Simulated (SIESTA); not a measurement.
System: SrO (space group Fm-3m).

Computed with SIESTA 5.4.2: DFT in numerical atomic orbitals with pseudopotentials, no spin polarisation; energies at scaled volumes of the given cell, shape and fractions fixed, counted from the fit's minimum, third-order Birch-Murnaghan fit. All runs: no spin polarisation.

| setting | value |
| --- | --- |
| k mesh | 9×9×9 |
| occupations | Fermi–Dirac |
| smearing width | 0.05 eV |
| potentials | PseudoDojo 0.4 standard, converted to PSML, two zetas on semicore shells |

Describe the result: the pressure against volume, with one curve for each functional. The cases: PBEsol; PBE.

The fitted equilibrium volumes, smallest first, are PBEsol 16.904, PBE 17.610 Å³/atom. The fitted bulk moduli, smallest first, are PBE 92.0, PBEsol 99.9 GPa. For PBEsol, the pressure falls from 7.09 GPa at volume 15.89 Å³/atom to −5.10 GPa at 17.92 Å³/atom, and changes sign near 16.91 Å³/atom. For PBE, the pressure falls from 11.67 GPa at volume 15.89 Å³/atom to −1.48 GPa at 17.92 Å³/atom, and changes sign near 17.61 Å³/atom.

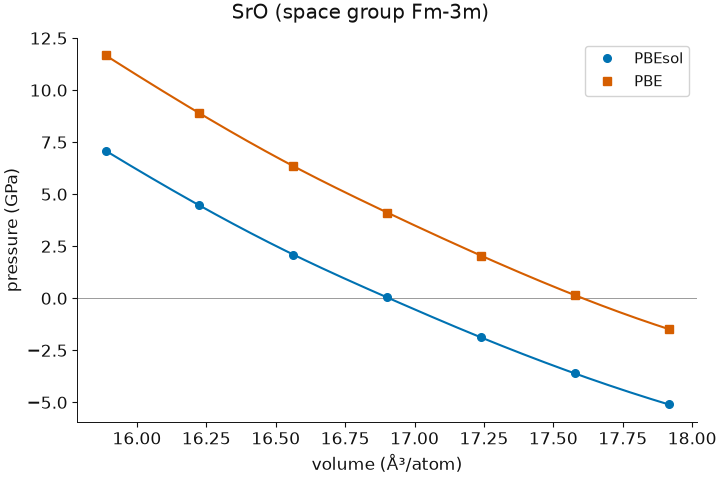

Note: mulliken charges mean little with such far-reaching orbitals.

Wall times with 2 atoms in the input: PBEsol single point (7 runs), 41 to 48 s each; PBE single point (7 runs), 42 to 51 s each; PBEsol equation of state, 5.1 min; PBE equation of state, 5.3 min. They ran on one thread of Arm Neoverse V1. The times give a sense of scale, and aren't a controlled comparison. The hosts were shared with other jobs, which can slow a run.
